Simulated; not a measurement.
# C: geometry relaxation (part 2 of 3)

The same run, continued: C (R-3m, 4 atoms in the cell); DFT PBE+D3(BJ), scalar-relativistic, plane waves, PAW, no spin polarisation; cutoff 420 eV, 18×18×18 k-mesh, Gaussian smearing of 0.01 eV. The structure derives from a Materials Project entry.

Geometry of the input (Å; fractional positions):
```
1.2332  0.7120  8.2826
-1.2332  0.7120  8.2826
0.0000  -1.4240  8.2826
C  0.9128  0.9128  0.9128
C  0.2461  0.2461  0.2461
C  0.7539  0.7539  0.7539
C  0.0872  0.0872  0.0872
```

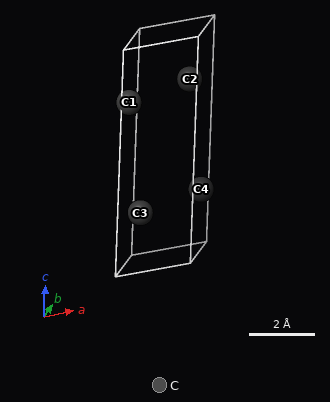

Figure 1. The geometry at step 11 of the log (ball-and-stick view of the reduced cell, seen at an oblique angle; atoms are numbered from 1 in the order of the input).

The program's output, continued:
```
SCF iter   1: F=—  HF=-1004.329597 eV  |F-HF|=—  |Δ(HF+E_count)|=         —  Δρ=2.10e-3  dr2=1.40e-3  ethr=8.59e-6  ⟨swp⟩=1.3  Hψ=54455  notcnv=0  defer=1
preconditioner: auto → none  [insulator: Δε(μ)=0.220 eV  Ē_g=15.638 eV  σ=0.010 eV  W_gap=1.00  n_scr=4 (ndim 8)  ℏωp=24.4 eV  f_vac=0.042  D(μ)=0.00/eV (n_scr^D=0)  ε∞_Penn≈3.4]
SCF iter   2: F=—  HF=-1004.329292 eV  |F-HF|=—  |Δ(HF+E_count)|=   3.06e-4  Δρ=7.23e-4  dr2=3.80e-4  ethr=8.59e-6  ⟨swp⟩=2.4  Hψ=12152  notcnv=0
SCF iter   3: F=—  HF=-1004.329202 eV  |F-HF|=—  |Δ(HF+E_count)|=   8.96e-5  Δρ=5.13e-4  dr2=3.92e-5  ethr=2.37e-6  ⟨swp⟩=2.1  Hψ=11446  notcnv=0
SCF iter   4: F=—  HF=-1004.329196 eV  |F-HF|=—  |Δ(HF+E_count)|=   5.54e-6  Δρ=1.14e-4  dr2=1.49e-6  ethr=2.45e-7  ⟨swp⟩=2.0  Hψ=10978  notcnv=0
SCF iter   5: F=—  HF=-1004.329197 eV  |F-HF|=—  |Δ(HF+E_count)|=   7.47e-7  Δρ=1.61e-5  dr2=2.82e-8  ethr=9.32e-9  ⟨swp⟩=2.4  Hψ=11513  notcnv=0
SCF iter   6: F=-1004.329197 eV  HF=-1004.329197 eV  |F-HF|=8.36e-9  |Δ(HF+E_count)|=   1.89e-8  Δρ=6.17e-6  dr2=1.17e-8  ethr=9.80e-11  ⟨swp⟩=8.0  Hψ=38984  notcnv=0
SCF 7 converged in 6 iterations: F = -1004.329197 eV  dr2 = 1.17e-8
relax step   7: F+E_penalty+E_count = -1004.32919713 eV  Δ(F+E_penalty+E_count) = -4.350e-4 eV  max|allowed force component| = 7.019e-4 eV/Å  Δτ_max = 0.0066 Å  P = -0.003 GPa  Ω = 37.146 Å³  energy of the carried Pulay correction = +2.131e-2 eV  (6 SCF iters, dr2 threshold 1.57e-8 eV, accepted)
Basis set: ecut = 420 eV, 701 PW (Γ), FFT grids on a1−a2, a2, −a2+a3, exchange–correlation on 36×100×36 points (8 copies of the dense FFT grid, shifted against one another)
Initial wavefunctions: pseudopotential atomic-orbital guess (no wavefunctions were taken with the density)
iter 1 solved again at ethr=2.84e-7 eV; its pass at ethr=3.10e-3 eV (dr2=4.55e-5 eV) is discarded
SCF iter   1: F=—  HF=-1004.322039 eV  |F-HF|=—  |Δ(HF+E_count)|=         —  Δρ=4.96e-4  dr2=1.14e-5  ethr=2.84e-7  ⟨swp⟩=3.3  Hψ=59596  notcnv=0
preconditioner: auto → none  [insulator: Δε(μ)=0.222 eV  Ē_g=15.636 eV  σ=0.010 eV  W_gap=1.00  n_scr=4 (ndim 8)  ℏωp=24.4 eV  f_vac=0.042  D(μ)=0.00/eV (n_scr^D=0)  ε∞_Penn≈3.4]
SCF iter   2: F=—  HF=-1004.322074 eV  |F-HF|=—  |Δ(HF+E_count)|=   3.54e-5  Δρ=2.48e-4  dr2=2.56e-6  ethr=7.15e-8  ⟨swp⟩=2.6  Hψ=11374  notcnv=0
SCF iter   3: F=—  HF=-1004.322089 eV  |F-HF|=—  |Δ(HF+E_count)|=   1.51e-5  Δρ=1.93e-5  dr2=4.08e-8  ethr=1.60e-8  ⟨swp⟩=2.2  Hψ=11510  notcnv=0
SCF iter   4: F=—  HF=-1004.322089 eV  |F-HF|=—  |Δ(HF+E_count)|=   4.01e-8  Δρ=8.78e-6  dr2=2.44e-8  ethr=2.55e-10  ⟨swp⟩=2.0  Hψ=11600  notcnv=0
SCF iter   5: F=—  HF=-1004.322089 eV  |F-HF|=—  |Δ(HF+E_count)|=   5.10e-9  Δρ=1.40e-6  dr2=2.08e-10  ethr=1.53e-10  ⟨swp⟩=2.7  Hψ=12197  notcnv=0
SCF iter   6: F=-1004.322089 eV  HF=-1004.322089 eV  |F-HF|=3.18e-12  |Δ(HF+E_count)|=  5.03e-10  Δρ=1.78e-7  dr2=1.45e-11  ethr=1.00e-12  ⟨swp⟩=6.5  Hψ=31794  notcnv=0
SCF 8 converged in 6 iterations: F = -1004.322089 eV  dr2 = 1.45e-11
relax step   8: F+E_penalty+E_count = -1004.32208944 eV  Δ(F+E_penalty+E_count) = +7.108e-3 eV  max|allowed force component| = 8.045e-4 eV/Å  Δτ_max = 0.0000 Å  P = -0.317 GPa  Ω = 37.146 Å³  stress off target by 5.21e-1 GPa  SCF on the basis re-selected at this cell (its energy is not comparable with the rows above)  (6 SCF iters)
basis re-selected at this cell: Δ(F+E_penalty+E_count) = +7.108e-3 eV, ΔP = -0.314 GPa vs the last step (what re-selecting the basis moved, of the pressure what is left beyond the Pulay correction that the steps carried, after the strain that the cell walked since its last selection, with what the two solves' SCF thresholds leave and, on support functions, any second-order correction that the steps lacked; it is no measure of the basis error at this ecutwfc). The dense FFT grid was sized anew with the basis: this SCF ran on 18×50×18 points, the steps before it on 18×60×18, so part of this shift can come from that change (see relax.cell in the input reference). This SCF's stress stands 5.21e-1 GPa from its target on what of the cell is left free (relax.cell.stress_tol is 5.00e-2 GPa) and its largest allowed force component is 8.04e-4 eV/Å (relax.f_tol is 5.00e-3 eV/Å): not within both, so this SCF does not close the relaxation
Crystal: 4 atoms, lattice volume = 36.069 Å³
Basis set: ecut = 420 eV, 695 PW (Γ), FFT grids on a1−a2, a2, −a2+a3, exchange–correlation on 36×100×36 points (8 copies of the dense FFT grid, shifted against one another)
iter 1 solved again at ethr=8.86e-5 eV; its pass at ethr=3.10e-3 eV (dr2=1.42e-2 eV) is discarded
SCF iter   1: F=—  HF=-1004.330445 eV  |F-HF|=—  |Δ(HF+E_count)|=         —  Δρ=6.16e-3  dr2=1.48e-2  ethr=8.86e-5  ⟨swp⟩=1.2  Hψ=60368  notcnv=0
preconditioner: auto → none  [insulator: Δε(μ)=0.283 eV  Ē_g=15.749 eV  σ=0.010 eV  W_gap=1.00  n_scr=4 (ndim 8)  ℏωp=24.7 eV  f_vac=0.016  D(μ)=0.00/eV (n_scr^D=0)  ε∞_Penn≈3.5]
SCF iter   2: F=—  HF=-1004.325798 eV  |F-HF|=—  |Δ(HF+E_count)|=   4.65e-3  Δρ=1.99e-3  dr2=2.13e-3  ethr=8.86e-5  ⟨swp⟩=2.7  Hψ=13284  notcnv=0
SCF iter   3: F=—  HF=-1004.325433 eV  |F-HF|=—  |Δ(HF+E_count)|=   3.65e-4  Δρ=1.09e-3  dr2=5.32e-4  ethr=1.33e-5  ⟨swp⟩=2.6  Hψ=12577  notcnv=0
SCF iter   4: F=—  HF=-1004.325329 eV  |F-HF|=—  |Δ(HF+E_count)|=   1.04e-4  Δρ=3.48e-4  dr2=1.40e-5  ethr=3.33e-6  ⟨swp⟩=2.2  Hψ=11835  notcnv=0
SCF iter   5: F=—  HF=-1004.325328 eV  |F-HF|=—  |Δ(HF+E_count)|=   9.24e-7  Δρ=3.29e-5  dr2=2.15e-7  ethr=2.50e-9  ⟨swp⟩=9.1  Hψ=58053  notcnv=0
SCF iter   6: F=-1004.325328 eV  HF=-1004.325328 eV  |F-HF|=1.25e-7  |Δ(HF+E_count)|=   1.42e-7  Δρ=2.36e-5  dr2=1.72e-7  ethr=1.35e-9  ⟨swp⟩=6.8  Hψ=44766  notcnv=0
SCF 9 converged in 6 iterations: F = -1004.325328 eV  dr2 = 1.72e-7
  greatest PAW one-centre occupation: 0.674 electrons in one spin orbital (limit 2), on the C atom at site 3 (counted from 0), in its partial waves of l = 0
relax step   9: F+E_penalty+E_count = -1004.32532803 eV  Δ(F+E_penalty+E_count) = -3.239e-3 eV  max|allowed force component| = 1.230e-2 eV/Å  Δτ_max = 0.0142 Å  P = +1.508 GPa  Ω = 36.069 Å³  energy of the carried Pulay correction = +3.859e-3 eV  (6 SCF iters, dr2 threshold 4.00e-7 eV, rejected (line search))
Crystal: 4 atoms, lattice volume = 36.659 Å³
iter 1 solved again at ethr=6.66e-5 eV; its pass at ethr=3.10e-3 eV (dr2=1.07e-2 eV) is discarded
SCF iter   1: F=—  HF=-1004.328151 eV  |F-HF|=—  |Δ(HF+E_count)|=         —  Δρ=5.48e-3  dr2=1.07e-2  ethr=6.66e-5  ⟨swp⟩=1.0  Hψ=57686  notcnv=0
preconditioner: auto → none  [insulator: Δε(μ)=0.239 eV  Ē_g=15.643 eV  σ=0.010 eV  W_gap=1.00  n_scr=4 (ndim 8)  ℏωp=24.5 eV  f_vac=0.042  D(μ)=0.00/eV (n_scr^D=0)  ε∞_Penn≈3.5]
SCF iter   2: F=—  HF=-1004.325333 eV  |F-HF|=—  |Δ(HF+E_count)|=   2.82e-3  Δρ=1.79e-3  dr2=2.33e-3  ethr=6.66e-5  ⟨swp⟩=2.4  Hψ=12520  notcnv=0
SCF iter   3: F=—  HF=-1004.324815 eV  |F-HF|=—  |Δ(HF+E_count)|=   5.18e-4  Δρ=1.15e-3  dr2=3.19e-4  ethr=1.46e-5  ⟨swp⟩=2.3  Hψ=11896  notcnv=0
SCF iter   4: F=—  HF=-1004.324768 eV  |F-HF|=—  |Δ(HF+E_count)|=   4.65e-5  Δρ=5.09e-4  dr2=5.83e-5  ethr=1.99e-6  ⟨swp⟩=1.7  Hψ=8613  notcnv=0
SCF iter   5: F=—  HF=-1004.324755 eV  |F-HF|=—  |Δ(HF+E_count)|=   1.33e-5  Δρ=1.13e-4  dr2=2.56e-6  ethr=3.64e-7  ⟨swp⟩=2.9  Hψ=11712  notcnv=0
SCF iter   6: F=—  HF=-1004.324756 eV  |F-HF|=—  |Δ(HF+E_count)|=   1.47e-6  Δρ=2.20e-5  dr2=1.38e-7  ethr=1.60e-8  ⟨swp⟩=2.9  Hψ=11792  notcnv=0
SCF iter   7: F=—  HF=-1004.324756 eV  |F-HF|=—  |Δ(HF+E_count)|=   7.76e-8  Δρ=1.72e-6  dr2=1.79e-9  ethr=8.61e-10  ⟨swp⟩=2.6  Hψ=11754  notcnv=0
SCF iter   8: F=-1004.324756 eV  HF=-1004.324756 eV  |F-HF|=5.57e-11  |Δ(HF+E_count)|=  2.26e-10  Δρ=3.90e-7  dr2=1.86e-11  ethr=1.00e-12  ⟨swp⟩=5.7  Hψ=38746  notcnv=0
the search or the solves at the SCF's close seem to have found levels that the self-consistency loop had missed (the run counts 1). By its estimate they hold under 1e-12 electrons; where the run keeps them, the occupations were computed again with them
SCF 10 converged in 8 iterations: F = -1004.324756 eV  dr2 = 1.86e-11
relax step  10: F+E_penalty+E_count = -1004.32475641 eV  Δ(F+E_penalty+E_count) = -2.667e-3 eV  max|allowed force component| = 1.630e-4 eV/Å  Δτ_max = 0.0013 Å  P = -0.036 GPa  Ω = 36.659 Å³  energy of the carried Pulay correction = +1.792e-3 eV  (8 SCF iters, accepted)
Crystal: 4 atoms, lattice volume = 36.605 Å³
iter 1 solved again at ethr=1.87e-7 eV; its pass at ethr=3.10e-3 eV (dr2=3.00e-5 eV) is discarded
SCF iter   1: F=—  HF=-1004.324979 eV  |F-HF|=—  |Δ(HF+E_count)|=         —  Δρ=2.09e-4  dr2=2.18e-5  ethr=1.87e-7  ⟨swp⟩=2.3  Hψ=56829  notcnv=0
preconditioner: auto → none  [insulator: Δε(μ)=0.241 eV  Ē_g=15.665 eV  σ=0.010 eV  W_gap=1.00  n_scr=4 (ndim 8)  ℏωp=24.5 eV  f_vac=0.032  D(μ)=0.00/eV (n_scr^D=0)  ε∞_Penn≈3.5]
SCF iter   2: F=—  HF=-1004.324964 eV  |F-HF|=—  |Δ(HF+E_count)|=   1.55e-5  Δρ=7.02e-5  dr2=1.83e-6  ethr=1.36e-7  ⟨swp⟩=2.6  Hψ=11284  notcnv=0
SCF iter   3: F=—  HF=-1004.324966 eV  |F-HF|=—  |Δ(HF+E_count)|=   2.35e-6  Δρ=2.40e-5  dr2=3.03e-7  ethr=1.14e-8  ⟨swp⟩=2.7  Hψ=11780  notcnv=0
SCF iter   4: F=—  HF=-1004.324966 eV  |F-HF|=—  |Δ(HF+E_count)|=   3.95e-8  Δρ=1.30e-5  dr2=3.15e-8  ethr=1.89e-9  ⟨swp⟩=2.1  Hψ=9477  notcnv=0
SCF iter   5: F=-1004.324966 eV  HF=-1004.324966 eV  |F-HF|=3.01e-10  |Δ(HF+E_count)|=   1.72e-8  Δρ=2.48e-6  dr2=1.17e-9  ethr=5.87e-11  ⟨swp⟩=7.8  Hψ=37429  notcnv=0
SCF 11 converged in 5 iterations: F = -1004.324966 eV  dr2 = 1.17e-9
relax step  11: F+E_penalty+E_count = -1004.32496605 eV  Δ(F+E_penalty+E_count) = -2.096e-4 eV  max|allowed force component| = 2.143e-4 eV/Å  Δτ_max = 0.0002 Å  P = -0.002 GPa  Ω = 36.605 Å³  energy of the carried Pulay correction = +1.991e-3 eV  (5 SCF iters, dr2 threshold 9.39e-9 eV, accepted)
Basis set: ecut = 420 eV, 695 PW (Γ), FFT grids on a1−a2, a2, −a2+a3, exchange–correlation on 36×96×36 points (8 copies of the dense FFT grid, shifted against one another)
iter 1 solved again at ethr=1.56e-7 eV; its pass at ethr=3.10e-3 eV (dr2=2.50e-5 eV) is discarded
SCF iter   1: F=—  HF=-1004.323191 eV  |F-HF|=—  |Δ(HF+E_count)|=         —  Δρ=1.01e-4  dr2=5.18e-7  ethr=1.56e-7  ⟨swp⟩=3.8  Hψ=61182  notcnv=0
preconditioner: auto → none  [insulator: Δε(μ)=0.242 eV  Ē_g=15.664 eV  σ=0.010 eV  W_gap=1.00  n_scr=4 (ndim 8)  ℏωp=24.5 eV  f_vac=0.032  D(μ)=0.00/eV (n_scr^D=0)  ε∞_Penn≈3.5]
SCF iter   2: F=—  HF=-1004.323156 eV  |F-HF|=—  |Δ(HF+E_count)|=   3.52e-5  Δρ=5.09e-5  dr2=1.17e-7  ethr=3.24e-9  ⟨swp⟩=2.0  Hψ=12231  notcnv=0
SCF iter   3: F=—  HF=-1004.323156 eV  |F-HF|=—  |Δ(HF+E_count)|=   6.98e-7  Δρ=5.01e-6  dr2=1.63e-8  ethr=7.31e-10  ⟨swp⟩=2.1  Hψ=11552  notcnv=0
SCF iter   4: F=—  HF=-1004.323156 eV  |F-HF|=—  |Δ(HF+E_count)|=  7.25e-10  Δρ=2.13e-6  dr2=1.61e-9  ethr=1.02e-10  ⟨swp⟩=2.1  Hψ=9804  notcnv=0
SCF iter   5: F=—  HF=-1004.323156 eV  |F-HF|=—  |Δ(HF+E_count)|=  5.91e-10  Δρ=5.89e-7  dr2=6.40e-11  ethr=1.01e-11  ⟨swp⟩=2.6  Hψ=10333  notcnv=0
SCF iter   6: F=-1004.323156 eV  HF=-1004.323156 eV  |F-HF|=3.18e-12  |Δ(HF+E_count)|=  8.22e-11  Δρ=1.72e-7  dr2=7.39e-12  ethr=1.00e-12  ⟨swp⟩=6.0  Hψ=30723  notcnv=0
SCF 12 converged in 6 iterations: F = -1004.323156 eV  dr2 = 7.39e-12
relax step  12: F+E_penalty+E_count = -1004.32315646 eV  Δ(F+E_penalty+E_count) = +1.810e-3 eV  max|allowed force component| = 1.327e-4 eV/Å  Δτ_max = 0.0000 Å  P = -0.059 GPa  Ω = 36.605 Å³  stress off target by 1.30e-1 GPa  SCF on the basis re-selected at this cell (its energy is not comparable with the rows above)  (6 SCF iters)
basis re-selected at this cell: Δ(F+E_penalty+E_count) = +1.810e-3 eV, ΔP = -0.057 GPa vs the last step (what re-selecting the basis moved, of the pressure what is left beyond the Pulay correction that the steps carried, after the strain that the cell walked since its last selection, with what the two solves' SCF thresholds leave and, on support functions, any second-order correction that the steps lacked; it is no measure of the basis error at this ecutwfc). The dense FFT grid was sized anew with the basis: this SCF ran on 18×48×18 points, the steps before it on 18×50×18, so part of this shift can come from that change (see relax.cell in the input reference). This SCF's stress stands 1.30e-1 GPa from its target on what of the cell is left free (relax.cell.stress_tol is 5.00e-2 GPa) and its largest allowed force component is 1.33e-4 eV/Å (relax.f_tol is 5.00e-3 eV/Å): not within both, so this SCF does not close the relaxation
Crystal: 4 atoms, lattice volume = 36.477 Å³
iter 1 solved again at ethr=9.75e-7 eV; its pass at ethr=3.10e-3 eV (dr2=1.56e-4 eV) is discarded
SCF iter   1: F=—  HF=-1004.323753 eV  |F-HF|=—  |Δ(HF+E_count)|=         —  Δρ=4.69e-4  dr2=1.12e-4  ethr=9.75e-7  ⟨swp⟩=2.3  Hψ=58313  notcnv=0
preconditioner: auto → none  [insulator: Δε(μ)=0.247 eV  Ē_g=15.673 eV  σ=0.010 eV  W_gap=1.00  n_scr=4 (ndim 8)  ℏωp=24.6 eV  f_vac=0.029  D(μ)=0.00/eV (n_scr^D=0)  ε∞_Penn≈3.5]
SCF iter   2: F=—  HF=-1004.323715 eV  |F-HF|=—  |Δ(HF+E_count)|=   3.76e-5  Δρ=1.62e-4  dr2=9.32e-6  ethr=6.98e-7  ⟨swp⟩=2.7  Hψ=11482  notcnv=0
SCF iter   3: F=—  HF=-1004.323682 eV  |F-HF|=—  |Δ(HF+E_count)|=   3.25e-5  Δρ=4.73e-5  dr2=4.21e-7  ethr=5.82e-8  ⟨swp⟩=2.5  Hψ=11663  notcnv=0
SCF iter   4: F=—  HF=-1004.323683 eV  |F-HF|=—  |Δ(HF+E_count)|=   2.46e-7  Δρ=2.09e-5  dr2=2.84e-7  ethr=2.65e-10  ⟨swp⟩=10.2  Hψ=53917  notcnv=0
SCF iter   5: F=-1004.323683 eV  HF=-1004.323683 eV  |F-HF|=2.98e-10  |Δ(HF+E_count)|=   5.20e-8  Δρ=1.76e-6  dr2=1.19e-9  ethr=2.65e-10  ⟨swp⟩=7.0  Hψ=44140  notcnv=0
SCF 13 converged in 5 iterations: F = -1004.323683 eV  dr2 = 1.19e-9
relax step  13: F+E_penalty+E_count = -1004.32368259 eV  Δ(F+E_penalty+E_count) = -5.261e-4 eV  max|allowed force component| = 1.408e-4 eV/Å  Δτ_max = 0.0000 Å  P = -0.006 GPa  Ω = 36.477 Å³  energy of the carried Pulay correction = +4.771e-4 eV  (5 SCF iters, dr2 threshold 4.25e-8 eV, accepted)
iter 1 solved again at ethr=1.40e-7 eV; its pass at ethr=3.10e-3 eV (dr2=2.23e-5 eV) is discarded
SCF iter   1: F=—  HF=-1004.323264 eV  |F-HF|=—  |Δ(HF+E_count)|=         —  Δρ=2.38e-5  dr2=3.08e-8  ethr=1.40e-7  ⟨swp⟩=3.9  Hψ=61401  notcnv=0
preconditioner: auto → none  [insulator: Δε(μ)=0.247 eV  Ē_g=15.670 eV  σ=0.010 eV  W_gap=1.00  n_scr=4 (ndim 8)  ℏωp=24.6 eV  f_vac=0.030  D(μ)=0.00/eV (n_scr^D=0)  ε∞_Penn≈3.5]
SCF iter   2: F=—  HF=-1004.323229 eV  |F-HF|=—  |Δ(HF+E_count)|=   3.45e-5  Δρ=1.24e-5  dr2=9.19e-9  ethr=1.92e-10  ⟨swp⟩=3.0  Hψ=13490  notcnv=0
SCF iter   3: F=—  HF=-1004.323229 eV  |F-HF|=—  |Δ(HF+E_count)|=   4.51e-8  Δρ=4.03e-6  dr2=5.24e-9  ethr=5.74e-11  ⟨swp⟩=2.0  Hψ=11600  notcnv=0
SCF iter   4: F=—  HF=-1004.323229 eV  |F-HF|=—  |Δ(HF+E_count)|=   3.14e-9  Δρ=7.34e-7  dr2=7.29e-11  ethr=3.28e-11  ⟨swp⟩=2.1  Hψ=9672  notcnv=0
SCF iter   5: F=-1004.323229 eV  HF=-1004.323229 eV  |F-HF|=1.09e-11  |Δ(HF+E_count)|=  9.52e-11  Δρ=2.48e-7  dr2=8.83e-12  ethr=1.00e-12  ⟨swp⟩=6.2  Hψ=31501  notcnv=0
SCF 14 converged in 5 iterations: F = -1004.323229 eV  dr2 = 8.83e-12
relax step  14: F+E_penalty+E_count = -1004.32322929 eV  Δ(F+E_penalty+E_count) = +4.533e-4 eV  max|allowed force component| = 1.470e-4 eV/Å  Δτ_max = 0.0000 Å  P = -0.014 GPa  Ω = 36.477 Å³  stress off target by 2.33e-2 GPa  SCF on the basis re-selected at this cell (its energy is not comparable with the rows above)  (5 SCF iters)
```

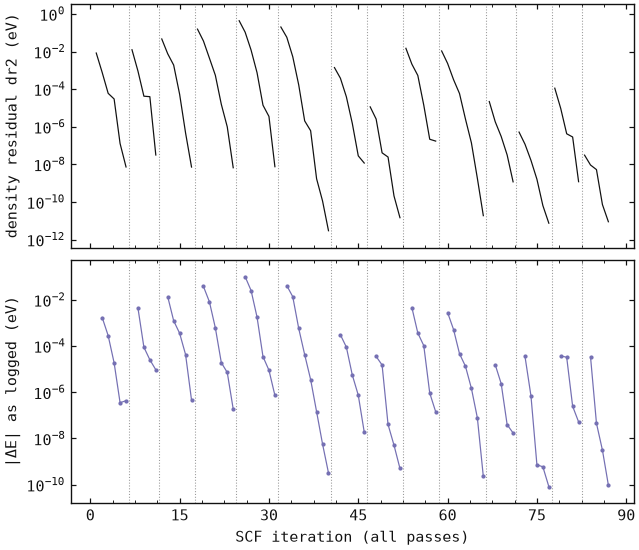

Figure 2. Convergence of the self-consistent field: density residual dr2 and size of the energy change against the SCF iteration. The dotted lines part the SCF passes of the relaxation: geometry steps, rejected trials and re-solves on a re-selected basis. The 14 passes take 5 to 9 iterations each, 87 in all.

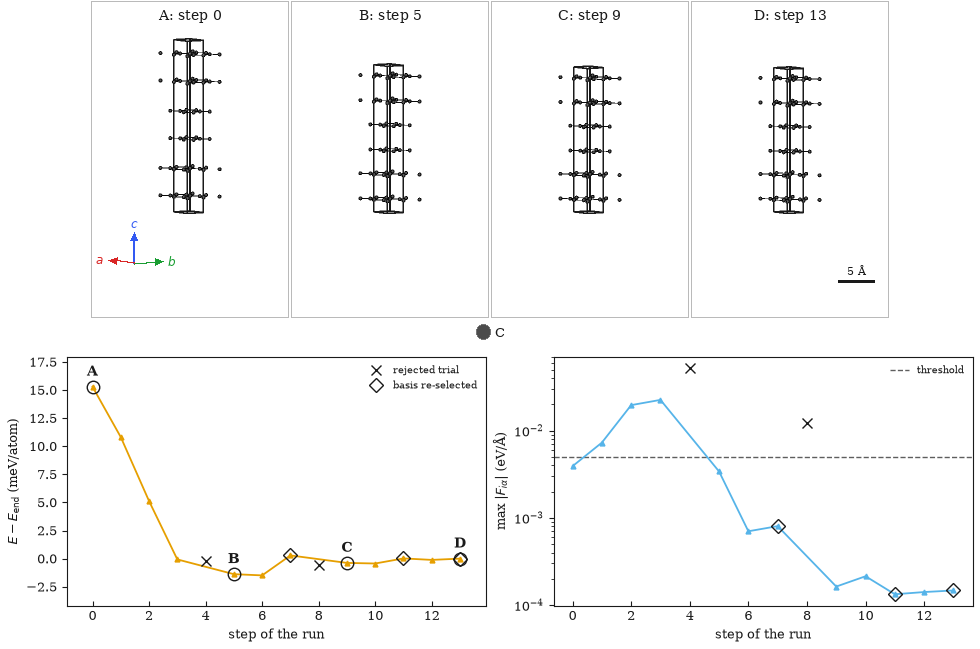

Figure 3. Frames of the relaxation (ball-and-stick view of the cell 3 times as large as that of the calculation, set on its symmetry axes, repeated 2 × 2 × 1, seen at an oblique angle) above the curves, on which the letters mark them (the first geometry is step 0 here and step 1 in the log).

A run of the PBE+D3(BJ) cell relaxation behind this (4 atoms in its input) needed 2.7 min of wall time on one thread of Intel Xeon 6975P-C (Granite Rapids), with a peak memory of 0.61 GiB. Command: `dft run input.yaml --threads 1 --pin off --max-ram 2560MiB --backend cpu --events-out ev --progress --plain --runs-dir out`. The host was shared, so the time is rough. The program was a development build.
